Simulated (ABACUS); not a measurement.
# MnV (Pm-3m) in ABACUS: reference runs

Reference runs on MnV: the cell as given and a disturbed copy.

All numbers are computed with ABACUS 3.10.1; they aren't measurements. Logs are shortened: lines on timing, memory, paths and dates and some standing lists are left out, and cuts for length are marked.

## Step 1: Starting point

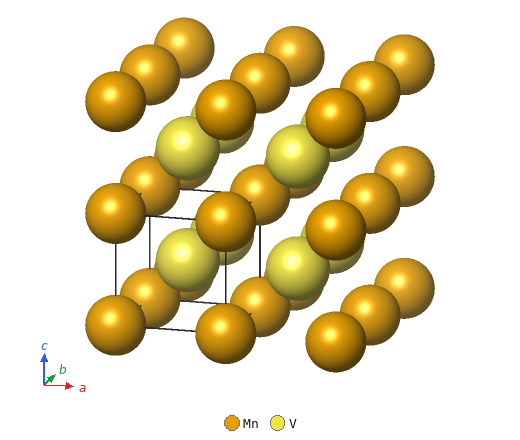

The structure, seen slightly off an axis (manganese amber, vanadium yellow).

## Step 2: Single point, PBE, collinear spin, ferromagnetic start

INPUT reads:

```
INPUT_PARAMETERS
suffix              MnV
calculation         scf
basis_type          pw
pseudo_dir          ./
symmetry            1
dft_functional      pbe
ecutwfc             97
pseudo_rcut         10
nspin               2
nbands              21
ks_solver           dav
smearing_method     fd
smearing_sigma      0.00367493
scf_thr             1e-08
scf_nmax            100
mixing_type         broyden
mixing_beta         0.4
cal_force           1
cal_stress          1
out_chg             1
out_pot             2
out_elf             1
```

STRU reads:

```
ATOMIC_SPECIES
Mn 54.9380 Mn.upf
V 50.9415 V.upf

LATTICE_CONSTANT
1.8897261246

LATTICE_VECTORS
2.9000000000 0.0000000000 0.0000000000
0.0000000000 2.9000000000 0.0000000000
0.0000000000 0.0000000000 2.9000000000

ATOMIC_POSITIONS
Direct

Mn
0.0
1
0.0000000000 0.0000000000 0.0000000000 1 1 1 mag 4

V
0.0
1
0.5000000000 0.5000000000 0.5000000000 1 1 1 mag 2
```

KPT reads:

```
K_POINTS
0
Gamma
9 9 9 0 0 0
```

Potentials or basis: PseudoDojo NC SR 0.4.1 PBE standard, plane waves.

Launch:

```console
OMP_NUM_THREADS=1 mpirun -np 4 abacus > log
```

running log:

```text
ABACUS v3.10.1

               Atomic-orbital Based Ab-initio Computation at UStc

 ------------------------------------------------------------------------------------

 READING GENERAL INFORMATION
                           global_out_dir = OUT.MnV/
                           global_in_card = INPUT
                               pseudo_dir = ./
                              orbital_dir =
                                    DSIZE = 4
                                    GSIZE = 1

 READING UNITCELL INFORMATION
                                    ntype = 2
                  lattice constant (Bohr) = 1.88973
              lattice constant (Angstrom) = 1

 READING ATOM TYPE 1
                               atom label = Mn
                      L=0, number of zeta = 1
                      L=1, number of zeta = 1
                      L=2, number of zeta = 1
             number of atom for this type = 1
               magnetization of element 1 = 4

 READING ATOM TYPE 2
                               atom label = V
                      L=0, number of zeta = 1
                      L=1, number of zeta = 1
                      L=2, number of zeta = 1
             number of atom for this type = 1
               magnetization of element 2 = 2

                        TOTAL ATOM NUMBER = 2
DIRECT COORDINATES
    atom                   x                   y                   z     mag                  vx                  vy                  vz
taud_Mn1            0.0000000000        0.0000000000        0.0000000000  4.0000        0.0000000000        0.0000000000        0.0000000000
taud_V1            0.5000000000        0.5000000000        0.5000000000  2.0000        0.0000000000        0.0000000000        0.0000000000

                          Volume (Bohr^3) = 164.585
                             Volume (A^3) = 24.389

 Lattice vectors: (Cartesian coordinate: in unit of a_0)
                 +2.9                  +0                  +0
                   +0                +2.9                  +0
                   +0                  +0                +2.9
 Reciprocal vectors: (Cartesian coordinate: in unit of 2 pi/a_0)
            +0.344828                  -0                  +0
                   -0           +0.344828                  -0
                   +0                  -0           +0.344828
 The esolver type has been set to : ksdft_pw

                PAO radial cut off (Bohr) = 10

 Read in pseudopotential file is Mn.upf
                     pseudopotential type = NC
          exchange-correlation functional = PBE
                 nonlocal core correction = 1
                        valence electrons = 15
                                     lmax = 2
                           number of zeta = 4
                     number of projectors = 6
                           L of projector = 0
[... 5 lines left out ...]
                PAO radial cut off (Bohr) = 10

 Read in pseudopotential file is V.upf
                     pseudopotential type = NC
          exchange-correlation functional = PBE
                 nonlocal core correction = 1
                        valence electrons = 13
                                     lmax = 2
                           number of zeta = 4
                     number of projectors = 6
                           L of projector = 0
                           L of projector = 0
                           L of projector = 1
                           L of projector = 1
                           L of projector = 2
                           L of projector = 2
     initial pseudo atomic orbital number = 20
 The readin total magnetization is 6

 SETUP THE ELECTRONS NUMBER
            electron number of element Mn = 15
      total electron number of element Mn = 15
             electron number of element V = 13
       total electron number of element V = 13
            AUTOSET number of electrons:  = 28
                           occupied bands = 14
                                   NBANDS = 21
                                   NLOCAL = 18

%%%%%%%%%%%%%%%%%%%%%%%%%%%%%%%%%%%%%%%%%%%%%%%%%%%%%%%%%%%%%%%%%%%%%%%%%%%%%%%%%%%%%%%%%%%%%%%%%%%%%%%%%%
 Warning: the number of valence electrons in pseudopotential > 7 for Mn: [Ar] 3d5 4s2
 Warning: the number of valence electrons in pseudopotential > 5 for V: [Ar] 3d3 4s2
 Pseudopotentials with additional electrons can yield (more) accurate outcomes, but may be less efficient.
 If you're confident that your chosen pseudopotential is appropriate, you can safely ignore this warning.
%%%%%%%%%%%%%%%%%%%%%%%%%%%%%%%%%%%%%%%%%%%%%%%%%%%%%%%%%%%%%%%%%%%%%%%%%%%%%%%%%%%%%%%%%%%%%%%%%%%%%%%%%%

 SETUP THE PLANE WAVE BASIS
 energy cutoff for charge/potential (unit:Ry) = 388
[... 45 lines left out ...]

(for optimal symmetric configuration:)
                             BRAVAIS TYPE = 1
                     BRAVAIS LATTICE NAME = 01. Cubic P (simple)
                                    ibrav = 1
                                    IBRAV = 1
                                  BRAVAIS = SIMPLE CUBIC
                       LATTICE CONSTANT A = 2.9
Original cell was already a primitive cell.
                        ROTATION MATRICES = 48
              PURE POINT GROUP OPERATIONS = 48
                   SPACE GROUP OPERATIONS = 48
                              POINT GROUP = O_h
               POINT GROUP IN SPACE GROUP = O_h

 SETUP K-POINTS
                                    nspin = 2
                   Input type of k points = Monkhorst-Pack(Gamma)
                                   nkstot = 729
                       right hand lattice = 1
(for reciprocal lattice: )
                             BRAVAIS TYPE = 1
                     BRAVAIS LATTICE NAME = 01. Cubic P (simple)
                                    ibrav = 1
                       right hand lattice = 1
(for k-lattice: )
                             BRAVAIS TYPE = 1
                     BRAVAIS LATTICE NAME = 01. Cubic P (simple)
                                    ibrav = 1
                       right hand lattice = 1
                        ROTATION MATRICES = 48
                               nkstot_ibz = 35
K-POINTS REDUCTION ACCORDING TO SYMMETRY
     IBZ    DIRECT_X    DIRECT_Y    DIRECT_Z  WEIGHT  ibz2bz
       1  0.00000000  0.00000000  0.00000000  0.0014       0
       2  0.11111111  0.00000000  0.00000000  0.0082       1
       3  0.22222222  0.00000000  0.00000000  0.0082       2
       4  0.33333333  0.00000000  0.00000000  0.0082       3
       5  0.44444444  0.00000000  0.00000000  0.0082       4
       6  0.11111111  0.11111111  0.00000000  0.0165      10
[... 22 lines left out ...]
      29  0.33333333  0.33333333  0.22222222  0.0329     192
      30  0.44444444  0.33333333  0.22222222  0.0658     193
[... 5 further k points ...]

                               nkstot now = 35
[... K-POINTS DIRECT COORDINATES: 35 rows ...]

           k-point number in this process = 35
       minimum distributed K point number = 35
[... stars of the k points ...]
                             nks(nspin=2) = 70
                          nkstot(nspin=2) = 70

[... K-POINTS CARTESIAN COORDINATES: 70 rows ...]

[... K-POINTS DIRECT COORDINATES: 70 rows ...]

 SETUP PLANE WAVES FOR WAVE FUNCTIONS
     energy cutoff for wavefunc (unit:Ry) = 97
              fft grid for wave functions = [ 36, 36, 36 ]
                    number of plane waves = 3407
                         number of sticks = 277

 PARALLEL PW FOR WAVE FUNCTIONS
     PROC   COLUMNS(POT)             PW
        1             69            851
        2             69            851
        3             69            851
        4             70            854
 --------------- sum -------------------
        4            277           3407

 SETUP NONLOCAL PSEUDOPOTENTIALS IN PLANE WAVE BASIS
 Mn non-local projectors:
 projector 1 L=0
 projector 2 L=0
 projector 3 L=1
 projector 4 L=1
 projector 5 L=2
 projector 6 L=2
 V non-local projectors:
 projector 1 L=0
 projector 2 L=0
 projector 3 L=1
 projector 4 L=1
 projector 5 L=2
 projector 6 L=2
      TOTAL NUMBER OF NONLOCAL PROJECTORS = 36

 Init Non-Local PseudoPotential table :
 Init Non-Local-Pseudopotential done.

                                     npwx = 700

 Make real space PAO into reciprocal space.
       max mesh points in Pseudopotential = 1001
     dq(describe PAO in reciprocal space) = 0.01
                                    max q = 1186

 number of pseudo atomic orbitals for Mn is 4
WARNING: norm of atomic wavefunction # 4 of atomic type Mn is 0.999871, renormalized

 number of pseudo atomic orbitals for V is 4
WARNING: norm of atomic wavefunction # 3 of atomic type V is 0.999996, renormalized
WARNING: norm of atomic wavefunction # 4 of atomic type V is 0.999746, renormalized

 -------------------------------------------
 SELF-CONSISTENT
 -------------------------------------------
                                 init_chg = atomic

 PW ALGORITHM --------------- ION=   1  ELEC=   1--------------------------------
          total magnetism (Bohr mag/cell) = 2.44685
       absolute magnetism (Bohr mag/cell) = 2.47478
                        nelec for spin up = 15.2234
                      nelec for spin down = 12.7766
[... 321 lines left out ...]
 Density error is 3.52695178931e-09
                          Error Threshold = 1.95624308748e-10
----------------------------------------------------------
     Energy           Rydberg                 eV
----------------------------------------------------------
 E_KohnSham     -365.4896298120      -4972.7415253537
 E_KS(sigma->0) -365.4893552107      -4972.7377892119
 E_Harris       -365.4897417986      -4972.7430490099
 E_band         -23.1922457179       -315.5466911792
 E_one_elec     -122.1894215383      -1662.4723682445
 E_Hartree      77.1240955305        1049.3271523111
 E_xc           -59.3659955448       -807.7158068514
 E_Ewald        -261.0577590569      -3551.8730302855
 E_entropy(-TS) -0.0005492025        -0.0074722835
 E_descf        0.0000000000         0.0000000000
 E_exx          0.0000000000         0.0000000000
 E_Fermi        1.3544235857         18.4278782708
----------------------------------------------------------

 charge density convergence is achieved
 final etot is -4972.7415254 eV
 EFERMI = 18.427878271 eV
The vacuum level is 11.786953192 eV

 STATE ENERGY(eV) AND OCCUPATIONS    NSPIN == 2
SPIN UP :
 1/35 kpoint (Cartesian) = 0.0000 0.0000 0.0000 (657 pws)
       1       -60.7656     0.00137174
       2       -45.9319     0.00137174
       3       -29.4716     0.00137174
       4       -29.4716     0.00137174
       5       -29.4716     0.00137174
       6       -19.6461     0.00137174
[... 128 lines left out ...]
      20        27.5392    1.19327e-81
      21        28.2481    8.29590e-88

[... levels at 64 further k points ...]

------------------------------------------------------------------------------------------
 TOTAL-FORCE (eV/Angstrom)
------------------------------------------------------------------------------------------
                       Mn1         0.0000000000         0.0000000000         0.0000000000
                        V1         0.0000000000         0.0000000000         0.0000000000
------------------------------------------------------------------------------------------

----------------------------------------------------------------
 TOTAL-STRESS (KBAR)
----------------------------------------------------------------
       -67.3437080746         0.0000000000        -0.0000000000
         0.0000000000       -67.3437080746        -0.0000000000
         0.0000000000         0.0000000000       -67.3437080746
----------------------------------------------------------------
 TOTAL-PRESSURE: -67.343708 KBAR

 --------------------------------------------
 !FINAL_ETOT_IS -4972.7415253537137687 eV
 --------------------------------------------
```

It took 58 s on 4 MPI ranks of Intel Xeon Platinum 8259CL at 2.50GHz (Skylake/Cascade Lake), shared host; peak memory 0.28 GiB.

Results:

| Quantity | Value |
| --- | --- |
| Free energy | -4972.7415 eV |
| Pressure | -6.7 GPa |
| Band gap on the k mesh | none (metal or under the smearing width) |
| Net moment | 0.00 μB per cell |
| Absolute moment | 0.00 μB per cell |

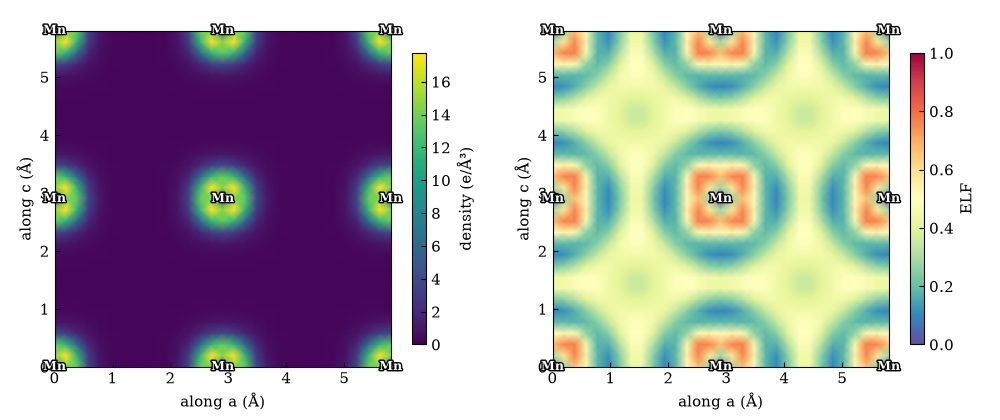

Density (left) and ELF (right) in the ac plane at y = 0.000 (fractional), which holds Mn. Only atoms in the plane are labelled. Both are smooth PAW fields of the valence electrons: close to the nuclei they are not physical.

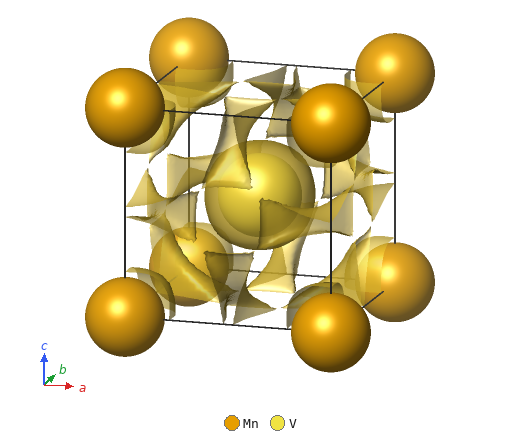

Surface of ELF = 0.44, just under the lower of the main maxima, in one cell; it is cut at the cell's faces.

The highest ELF values outside the cores: 0.50 between the atoms, 1.5 Å from Mn.

Caveat: the starting moments collapsed, and a magnetic state may lie lower.

## Step 3: Single point, PBE, collinear spin, ferromagnetic start (atoms moved at random, drawn with an rms of 0.05 Å)

Changes to INPUT since step 2:

```diff
@@ -20,4 +20,2 @@
 cal_stress          1
-out_chg             1
-out_pot             2
-out_elf             1
+kpar                4
```

Changes to STRU since step 2:

```diff
@@ -18,3 +18,3 @@
 1
-0.0000000000 0.0000000000 0.0000000000 1 1 1 mag 4
+0.0132610000 0.0162280000 0.0055000000 1 1 1 mag 4
 
@@ -23,2 +23,2 @@
 1
-0.5000000000 0.5000000000 0.5000000000 1 1 1 mag 2
+0.5139340000 0.5042050000 0.5059740000 1 1 1 mag 2
```

KPT is that of step 2.

Potentials or basis: PseudoDojo NC SR 0.4.1 PBE standard, plane waves.

Launch:

```console
OMP_NUM_THREADS=1 mpirun -np 4 abacus > log
```

Run time: 7.6 min. Hardware: 4 MPI ranks of Intel Xeon Platinum 8259CL at 2.50GHz (Skylake/Cascade Lake), shared host; peak memory 1 GiB.

Results (log left out):

| Quantity | Value |
| --- | --- |
| Free energy | -4972.7384 eV |
| Pressure | -6.7 GPa |
| Largest force | 0.179 eV/Å |
| Band gap on the k mesh | none (metal or under the smearing width) |
| Net moment | 0.00 μB per cell |
| Absolute moment | 0.00 μB per cell |

Forces in eV/Å, atoms in the order of the input:
```
Mn   0.010 -0.179  0.007
V   -0.010  0.179 -0.007
```

Levels at points of the mesh, in eV from the Fermi level:
Spin up:
| k point | band 12 | band 13 | band 14 | band 15 | band 16 | band 17 |
| --- | --- | --- | --- | --- | --- | --- |
| (0.00, 0.00, 0.00) | -0.83 | -0.82 | -0.82 | 1.18 | 1.19 | 2.60 |
Spin down:
```csv
k point,band 11,band 12,band 13,band 14,band 15,band 16,band 17,band 18
"(0.00, 0.00, 0.00)",-3.98,-0.83,-0.82,-0.82,1.18,1.19,2.60,2.60
```

Caveat: the starting moments collapsed, and a magnetic state may lie lower.
